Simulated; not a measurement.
## A series of single points on CoPdO2

System: CoPdO2 (R-3m, 4 atoms in the cell).
Method: Kohn-Sham DFT of a periodic cell, LDA, built-in PAW, spin-polarised.

The 5 runs differ only in the geometry, by an even scaling of the cell at fixed fractional positions. The structure derives from a Materials Project entry.

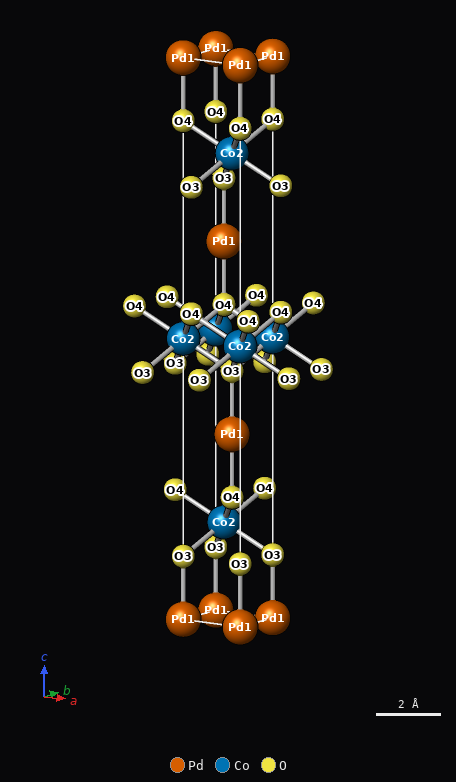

Figure 1. The structure of run 3 (ball-and-stick view of the cell 3 times as large as that of the calculation, set on its symmetry axes, seen slightly off an axis; bonded neighbours outside the cell are drawn too; atoms are numbered from 1 in the order of the input).

**Input of run 3**
```yaml
crystal:
  lattice:
    - [1.4316899074, 0.8265865534, 5.9577715763]
    - [-1.4316899074, 0.8265865534, 5.9577715763]
    - [0.0, -1.6531731068, 5.9577715763]
  atoms:
    - { symbol: Pd, position: [0.0, 0.0, 0.0] }
    - { symbol: Co, position: [0.5, 0.5, 0.5], spin: 2.0 }
    - { symbol: O, position: [0.112476, 0.112476, 0.112476] }
    - { symbol: O, position: [0.887524, 0.887524, 0.887524] }
hamiltonian:
  xc: lda
  pseudopotentials: { kind: paw }
magnetization:
  spin_polarized: true
kpoints:
  mp_grid: { grid: [11, 11, 11] }
scf:
  occupations: { method: fermi_dirac, width: 0.05 }
output:
  forces: true
  stress: true
  eigenvalues: true
```

Command:
```bash
dft run input.yaml --threads 2 --pin off --max-ram 5632MiB --backend cpu --events-out ev --progress --plain --runs-dir out
```

Lattice vectors (Å) and fractional positions of run 3:
```
   1.431690    0.826587    5.957772
  -1.431690    0.826587    5.957772
   0.000000   -1.653173    5.957772
Pd  0.000000  0.000000  0.000000
Co  0.500000  0.500000  0.500000
O   0.112476  0.112476  0.112476
O   0.887524  0.887524  0.887524
```

Run 2 differs from it as follows:
```diff
-    - [1.4316899074, 0.8265865534, 5.9577715763]
-    - [-1.4316899074, 0.8265865534, 5.9577715763]
-    - [0.0, -1.6531731068, 5.9577715763]
+    - [1.4220809608, 0.8210388255, 5.9177853274]
+    - [-1.4220809608, 0.8210388255, 5.9177853274]
+    - [0.0, -1.642077651, 5.9177853274]
```

**Results, with one run withheld**

```tsv
run	volume per atom (Å³)	free energy per atom, from the lowest run given (meV)	pressure (GPa)
1	9.941	0.00	−4.53
2	10.364	?	?
3	10.576	45.73	−17.72
4	10.787	71.43	−21.09
5	10.999	101.25	−24.05
```

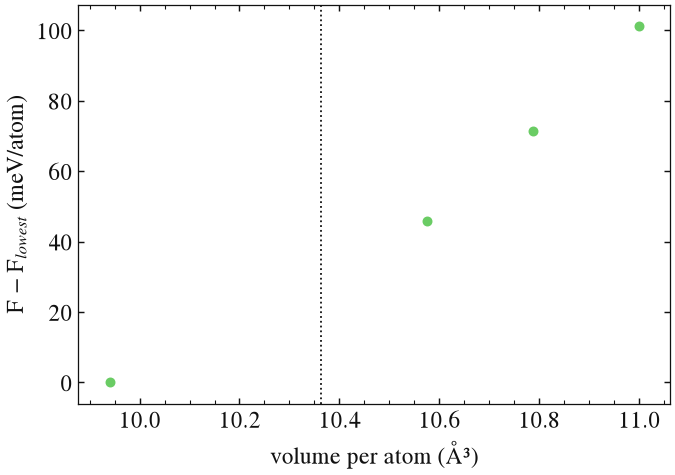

Figure 2. Free energy per atom of the runs given; the dotted line marks run 2.

What should run 2 give?

A quadratic polynomial in V^(−2/3) (the Birch–Murnaghan form), fitted to the 4 runs given, misses them by at most 0.10 meV per atom. With x = V^(−2/3) − 0.20772 Å⁻², it reads F = 44.362 − 8290.3 x + 3.634e+05 x² (meV per atom). At run 2 it gives 24.95 meV per atom, and the run itself gives 24.81. The slope of the fit gives a pressure −dF/dV of −13.80 GPa there, and the run prints −13.87 GPa. The two needn't agree exactly: the fit is approximate, and the printed stress carries an error of its own. The fit has no minimum inside this range.

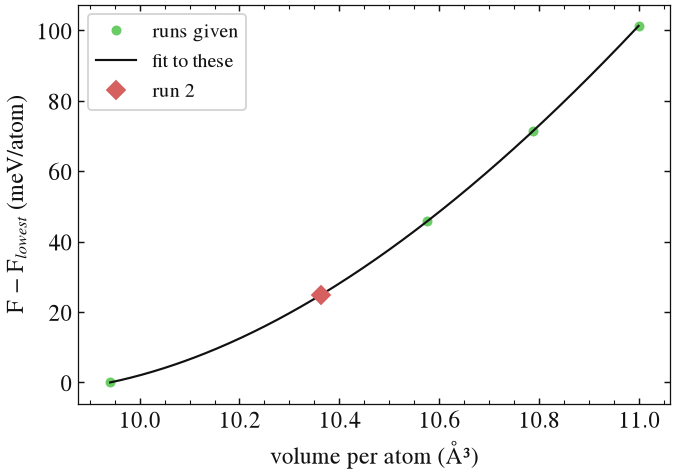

Figure 3. The fit and the withheld run.

**Output, shortened to warnings, some set-up lines, iterations and results (run 2)**
```
WARN: the starting moments were not kept: the SCF closed with an absolute magnetisation of 3.4e-6 μB, where they sum to 2 μB in size (1 site). That is at most 0.1 of that sum. Measured as dr2_m measures the in/out step, that magnetisation stands 6.0e-12 eV from none, at or under the dr2_threshold of 1.0e-7 eV: it is no larger than a step whose dr2_m would equal this threshold. The system may hold …
Basis set: ecut = 420 eV, 805 PW (Γ), FFT grids on a1−a3, a2−a3, a3
Symmetry: 12 space group operations
k-points: 146 of 1331
Initial density: superposition of atomic densities (chi_scale 0.1, normalization cell, long waves kept (reshape's long-wave potential 0.32 eV rms))
[...]
SCF iter   1: F=—  HF=-13015.413681 eV  |F-HF|=—  |Δ(HF+E_count)|=         —  Δρ=1.95e-1 (↑9.28e-2 ↓1.95e-1)  dr2=1.58e1  dr2_m=5.53e0  M=0.181 μB ∫|m|=0.343 μB  β_m=0.30  …
SCF iter   2: F=—  HF=-13016.556844 eV  |F-HF|=—  |Δ(HF+E_count)|=    1.14e0  Δρ=1.16e-1 (↑1.03e-1 ↓1.16e-1)  dr2=2.27e0  dr2_m=3.85e0  M=0.002 μB ∫|m|=0.144 μB  β_m=0.53  …
SCF iter   3: F=—  HF=-13019.463075 eV  |F-HF|=—  |Δ(HF+E_count)|=    2.91e0  Δρ=2.30e-1 (↑2.30e-1 ↓1.15e-1)  dr2=8.11e1  dr2_m=1.93e0  M=1.161 μB ∫|m|=1.519 μB  β_m=0.32  …
SCF iter   4: F=—  HF=-13016.784616 eV  |F-HF|=—  |Δ(HF+E_count)|=    2.68e0  Δρ=5.79e-2 (↑5.79e-2 ↓2.95e-2)  dr2=2.71e0  dr2_m=2.68e-1  M=0.051 μB ∫|m|=0.090 μB  β_m=0.30  …
SCF iter   5: F=—  HF=-13016.484503 eV  |F-HF|=—  |Δ(HF+E_count)|=   3.00e-1  Δρ=3.98e-2 (↑3.98e-2 ↓9.05e-3)  dr2=5.74e-1  dr2_m=1.63e-1  M=0.005 μB ∫|m|=0.047 μB  β_m=0.29  …
[... 7 lines ...]
SCF iter  13: F=—  HF=-13016.500528 eV  |F-HF|=—  |Δ(HF+E_count)|=   1.87e-7  Δρ=1.26e-5 (↑1.11e-5 ↓1.26e-5)  dr2=1.97e-7  dr2_m=7.50e-9  M=-0.000 μB ∫|m|=0.000 μB  β_m=0.67  …
SCF iter  14: F=—  HF=-13016.500528 eV  |F-HF|=—  |Δ(HF+E_count)|=   2.96e-8  Δρ=2.89e-6 (↑2.33e-6 ↓2.89e-6)  dr2=3.04e-9  dr2_m=1.65e-9  M=-0.000 μB ∫|m|=0.000 μB  β_m=0.75  …
SCF iter  15: F=—  HF=-13016.500528 eV  |F-HF|=—  |Δ(HF+E_count)|=   4.01e-9  Δρ=1.81e-6 (↑6.37e-7 ↓1.81e-6)  dr2=1.26e-9  dr2_m=2.40e-10  M=-0.000 μB ∫|m|=0.000 μB  β_m=0.64 …
SCF iter  16: F=-13016.500528 eV  HF=-13016.500528 eV  |F-HF|=1.07e-9  |Δ(HF+E_count)|=  6.02e-10  Δρ=7.95e-7 (↑7.95e-7 ↓5.86e-7)  dr2=1.14e-9  dr2_m=2.30e-11  M=-0.000 μB …
SCF 1 converged in 16 iterations: F = -13016.500528 eV  dr2 = 1.14e-9
WARN: the starting moments were not kept: the SCF closed with an absolute magnetisation of 3.4e-6 μB, where they sum to 2 μB in size (1 site). That is at most 0.1 of that sum. Measured as dr2_m measures the in/out step, that magnetisation stands 6.0e-12 eV from none, at or under the dr2_threshold …
SCF converged after 16 iterations
Magnetization: -0.0000 μB (23.5000 up, 23.5000 down)
Absolute magnetization: 0.0000 μB (∫|ρ↑−ρ↓|, with the PAW one-centre terms)
Spin contamination: 0.0000 ħ² per cell (⟨S²⟩ above its minimum at these occupations)
Per-site moments (μB) at R_I (Å): [(-5.65950655885348e-8, 0.8236909178247449), (-9.586713220724848e-7, 0.7850505080886395), (8.381529400142261e-7, 0.7850505080886399), (8.381529400426458e-7, 0.7850505080886395)]
Free energy (F): -13016.500528 eV
Harris-Foulkes:  -13016.500528 eV  (|F-HF|=1.07e-9)
Internal energy: -13016.497888 eV  (E = F + TS)
E sigma→0 (E₀):  -13016.499208 eV
Entropy (-TS):   -0.002640 eV (-0.660 meV/atom)
Fermi energy:    14.185759 eV
--- Per-component energies (eV) ---
  E_band       = -510.745510
  E_kinetic    = 1309.292654
  E_local      = -6040.302557  (includes V_loc(G=0)·N_el)
  E_nonlocal   = 782.348808
  E_hartree    = 2461.848835
  E_xc         = -467.647034
  E_vxc        = -598.954345  (∫ρ·V_xc dr)
[...]
```

Warnings of the run: starting moments were lost or changed.

Cost: 5 timed runs behind this (LDA single point; inputs of 4 atoms) needed 17 to 21 s of wall time each (median 20 s), on 2 threads of Arm Neoverse V1. The hosts were shared, and the program was a development build.
